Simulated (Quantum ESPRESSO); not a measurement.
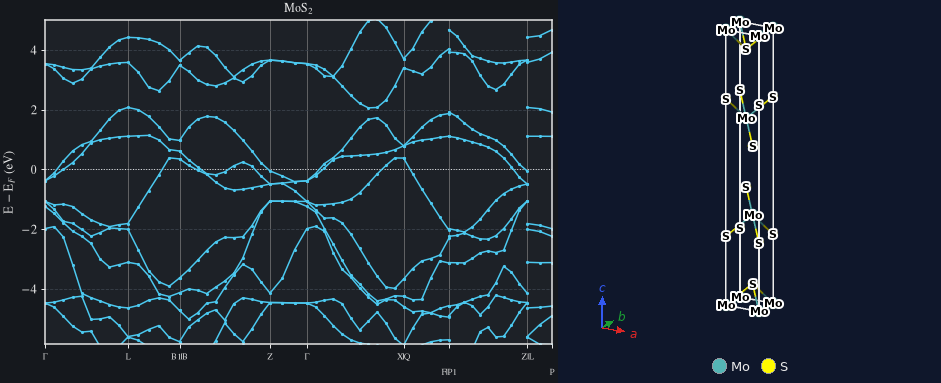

Band structure, beside the structure. Energies are counted from the Fermi level.

System: MoS$_{2}$, space group R-3m (No. 166), 3 atoms in the primitive cell.

Space group R-3m:H (No. 166). a = 3.171 Å, b = 3.171 Å, c = 18.345 Å, α = 90.00°, β = 90.00°, γ = 120.00°
```
atom  site  symmetry       x       y       z
  Mo    3a       -3m  0.0000  0.0000  0.0000
   S    6c        3m  0.3333  0.6667  0.9167
```

Method: r2SCAN, SG15 PBE 1.2, no spin polarisation, no spin-orbit coupling, 8×8×8 k mesh, 952 eV cutoff, Fermi-Dirac smearing of 0.05 eV (Quantum ESPRESSO 7.5).

Is there a gap at the Fermi level?

Answer. A metal: 3 bands cross the Fermi level along this path.

Which levels at Γ lie nearest to the Fermi level?

Answer. At Γ the nearest levels lie 0.39 eV below and 3.54 eV above the Fermi level.

The potentials were made for another functional. The cell's inner coordinates are idealised or old. Spin-orbit coupling is left out, which matters for Mo. The k mesh is thin for a metal, so its Fermi level is uncertain. The cell is at 7 GPa in this functional. The usual form of MoS2 is the layered 2H or 3R polytype. Bands are joined in order of energy, so crossings between the computed points show as kinks or gaps. In reduced coordinates of the cell that was run, L is (0.5, 0, 0), B1 is (0.5, 0.182, −0.182), B is (0.818, 0.5, 0.182), Z is (0.5, 0.5, 0.5), X is (0.341, 0, −0.341), Q is (0.659, 0.341, 0), F is (0.5, 0.5, 0), P1 is (0.659, 0.659, 0.182) and P is (0.818, 0.341, 0.341).

Cost: the r2SCAN band structure behind this (3 atoms in its input) took 43 min on 2 MPI ranks of Arm Neoverse V2. The host was shared with other jobs.
